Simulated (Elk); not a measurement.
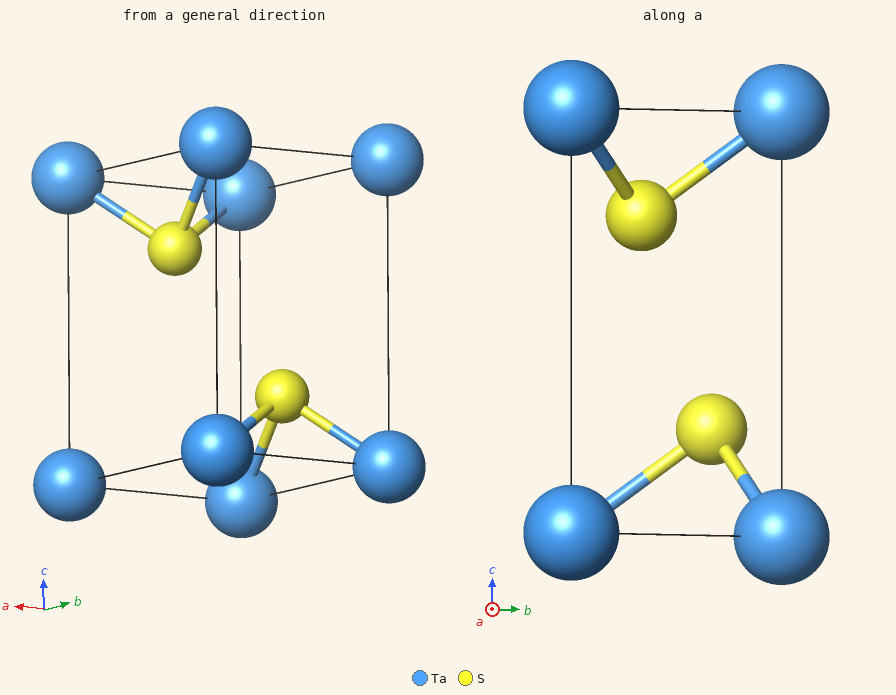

Ball-and-stick representation of a periodic structure, projected from a general direction and along the a axis. The edges of the unit cell are marked.

Lattice: a = 3.35 Å, b = 3.38 Å, c = 5.86 Å, α = 90.41°, β = 91.14°, γ = 120.85°.

Bond cut-offs: S–Ta up to 3.03 Å (cut-off distances).

What is the formula unit?

Answer. TaS2. The cell holds 1 Ta, 2 S, counting shared atoms by their share.

What is S bonded to?

Answer. Each S has three Ta in a trigonal pyramidal arrangement at about 2.4 Å.

If the small displacements are ignored, what structure is it?

Answer. Strictly the space group is P-1 (No. 2, within 0.01 Å). It is a distorted form of a primitive hexagonal structure, space group P-3m1 (No. 164) within 0.25 Å: cadmium iodide (CdI₂, 1T) type.

Origin of the cell: a structure as deposited in the Crystallography Open Database. The cell was then strained or its atoms displaced on purpose. An electronic-structure calculation with Elk was run on it.

Cost: the Elk run behind this (3 atoms in its input) took 3.5 min on one thread of Intel Xeon Platinum 8488C (Sapphire Rapids). The command was `OMP_NUM_THREADS=1 elk`. The host was shared, so the time is rough.
